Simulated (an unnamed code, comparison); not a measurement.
System: MoSi₂ (tetragonal MoSi2-type), space group I4/mmm (No. 139).

Method: density functional and related methods for the ideal system with static nuclei, beside a published experiment (unnamed code).

The measurement: powder X-ray diffraction; Czochralski-grown material.

Settings: LDA: 420 eV, k mesh 18×18×18, own relaxed cell; PBE: 420 eV, k mesh 18×18×18, own relaxed cell; PBE+D3(BJ): 420 eV, k mesh 18×18×18, own relaxed cell; PBEsol: 420 eV, k mesh 18×18×18, own relaxed cell; r2SCAN: 500 eV, k mesh 18×18×18, own relaxed cell.

Predict the lattice constant a (I4/mmm, standard setting) by several levels of theory beside the measured value. The cases: LDA; PBE; PBE+D3(BJ); PBEsol; r2SCAN.

The measured value is 3.20519 Å. Nearest: r2SCAN. From nearest to farthest: r2SCAN 3.202 (−0.1 %); PBE 3.217 (+0.4 %); PBEsol 3.190 (−0.5 %); PBE+D3(BJ) 3.179 (−0.8 %); LDA 3.174 (−1.0 %) (values in Å). The measurement lies within the span of the levels: LDA falls short and PBE overshoots, the usual pattern of over- and underbinding.

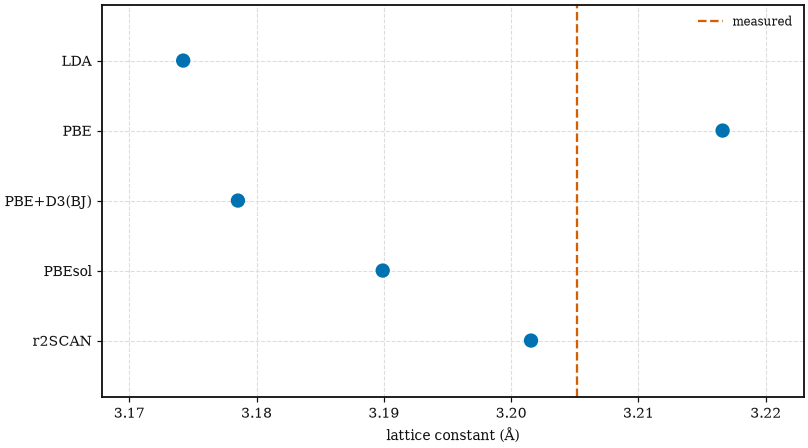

Note: about the measurement and the calculation: same lattice constant of the same tetragonal phase in the same setting; measured on powder, computed with static nuclei; runs made as convergence tests (coarser mesh, lower cutoff, thinner slab) are left out here.

Notes kept with the whole set of runs made for this paper; some concern runs or levels that aren't shown here:
- Warning in the output of PBE, cutoff lowered to 240 eV probe on 8×8×8, PBE, cutoff lowered to 240 eV relax on 18×18×18, PBE, cutoff lowered to 240 eV tightm on 18×18×18: Warning: basis.ecutwfc = 240 eV is below the records' recommended 420 eV, and the density's cutoff is lower with it unless basis.ecutrho_ratio is high enough to keep the records' density cutoff: compare with a run at a higher cutoff
- The levels marked 'coarse k mesh' or 'cutoff lowered' are unconverged on purpose, to show what the saving costs.
- The runs used are flagged as follows: the cutoff lies below the one recommended for the datasets (PBE, cutoff lowered to 240 eV probe on 8×8×8, PBE, cutoff lowered to 240 eV relax on 18×18×18, PBE, cutoff lowered to 240 eV tightm on 18×18×18).
- The levels differ in their occupations: smearing of 0.15 eV for PBE, coarse k mesh, PBE, cutoff lowered to 240 eV, PBE, PBEsol, r2SCAN; smearing of 0.1 eV for LDA, PBE+D3(BJ).
- A check of the database entry that serves as start cell says: an entry of 1927. It is no reference to that extent; relaxed levels don't depend on it.

Time and hardware: 15 of the runs behind this (unnamed code; inputs of 3 atoms) took 1.5 s to 3.1 min of wall time each (median 74 s), on 1 to 2 threads of various Arm Neoverse and Intel Xeon processors. Of these: PBE single point (2 runs), 1.5 to 2 s each on one thread; PBEsol single point, 2.5 s on one thread; PBEsol cell relaxation (2 runs), 59 to 74 s each on one thread; PBE cell relaxation (5 runs), 8.7 s to 2.1 min each on one thread; LDA cell relaxation, 2.9 min on one thread; PBE+D3(BJ) cell relaxation, 3.1 min on one thread. Launch command of the longest: `dft run input.yaml --threads 1 --pin off --max-ram 2560MiB --backend cpu --events-out ev --progress --plain --runs-dir out`. This isn't a like-for-like benchmark. The hosts were shared, so the times are rough. The unnamed code was a development build.
